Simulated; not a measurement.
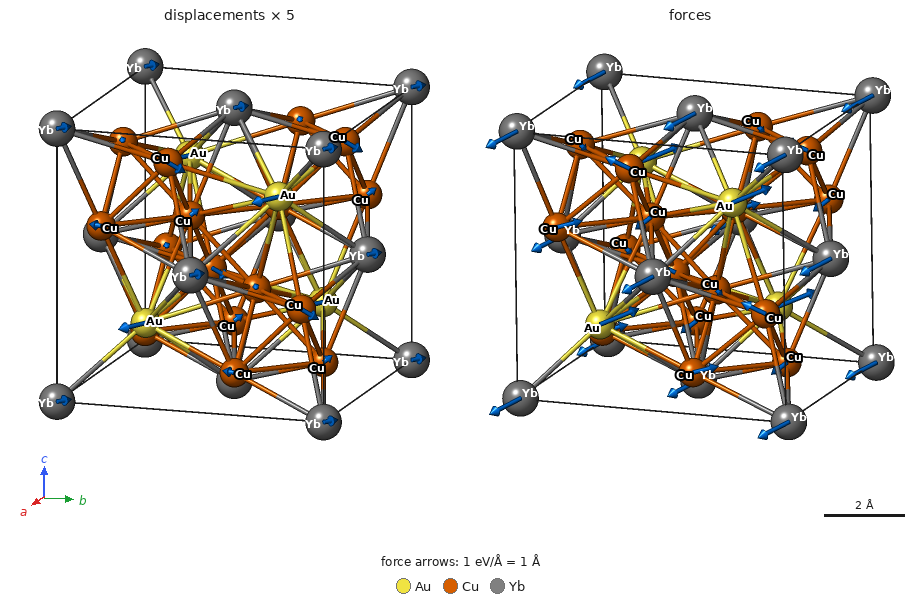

Left: a crystal of YbCu4Au (built on the YbCu4Au-type type), with blue arrows for the displacements applied to it (without the part that the change of the cell carries along). Right: the displaced structure with the computed forces. Besides, the cell is strained by +1.1 % roughly along [−1 3 −1], −0.3 % along [3 1 1], −2.8 % along [1 −1 −3] (volume −2.0 %). The picture is a ball-and-stick view of the conventional cell (4 times the calculation's cell), seen slightly off an axis. Lengths and directions refer to the drawn axes.

These are results of an electronic-structure code, DFT r2SCAN, scalar-relativistic, plane waves, PAW, not measurements. Settings: plane-wave cutoff 500 eV; k-point mesh 8 × 8 × 8; occupations gaussian; smearing width 0.05 eV; no spin polarisation.

### How do the forces relate to the distortion?

Atoms are displaced by up to 0.18 Å (root mean square over those that move 0.10 Å) relative to the cell: Au 0.18 Å along [3 −2 0], Yb 0.09 Å along [−3 2 0]. No relaxation follows. Energy change: +44.5 meV per atom. Pressure: 0.0 GPa before, 4.6 GPa after. The principal stresses (compression positive) are 8.3 GPa roughly along [1 −1 −2], 4.0 GPa roughly along [2 0 1], 1.5 GPa along [0 3 −1]. The largest force is 1.2 eV/Å, on the Au atom, along [−3 3 1]. The forces mostly point back along the displacements (cosine −0.93). It is metallic before and after. Among the bonded contacts that change: Au–Yb 3.050 → 2.773 to 3.285 Å, Au–Cu 2.919 → 2.719 to 3.107 Å, Cu–Yb 2.922 → 2.809 to 3.041 Å, Cu–Cu 2.504 → 2.394 to 2.588 Å. The space group (tolerance 0.01 Å) goes from F-43m (No. 216) to P1 (No. 1).

Limits of the set-up: 4f states are treated without a Hubbard U.

Wall time of the runs with 6 atoms in the input: r2SCAN relaxation, 9.8 s; r2SCAN single point, 50 s. They ran on 4 threads of AMD EPYC 9R45 (Zen 5). Launch command: `dft run input.yaml --threads 4 --pin off --max-ram 7168MiB --backend cpu --events-out ev --progress --plain --runs-dir out`. This isn't a like-for-like benchmark. The hosts were shared, so the times are rough. The program was a development build.
